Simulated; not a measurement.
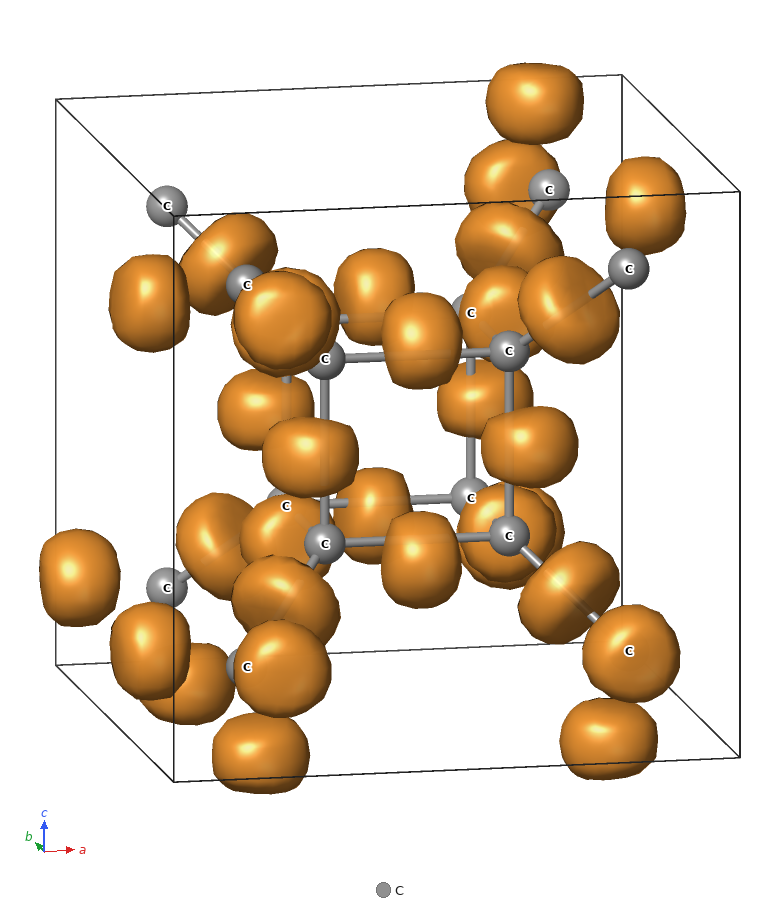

Figure 1: C. Isosurface of the electron localisation function at 0.8 (orange), seen slightly off an axis. Core shells and regions of very low density are left out. Sticks mark near contacts.

Space group Im-3m; a cell that goes back to a database of computed crystals (as listed there, or changed since), not necessarily the ambient phase.

Level of theory: DFT r2SCAN, scalar-relativistic, plane waves, PAW.

Describe the localisation domains.

The surface consists of 32 regions between bonded C–C atoms (shared pairs), counted in one cell of 16 atoms. Any copies at cell faces, edges or corners count once. Along the contacts the grid gives the following. C–C (1.47 Å): the ELF peaks at about 0.95 between the atoms (localised, covalent bonding). C–C (1.58 Å): the ELF peaks at about 0.95 between the atoms: a shared electron pair.

Does the calculation give a band gap?

It is gapped, with a Kohn–Sham gap of 3.1 eV on the k-point mesh (the band edges may lie off the mesh, which would make the gap smaller).

The r2SCAN single point behind this (8 atoms in its input) took 3.5 s of wall time on 2 threads of Intel Xeon Platinum 8175M (Skylake/Cascade Lake), with a peak memory of 0.51 GiB. The host was shared, and the program was a development build.
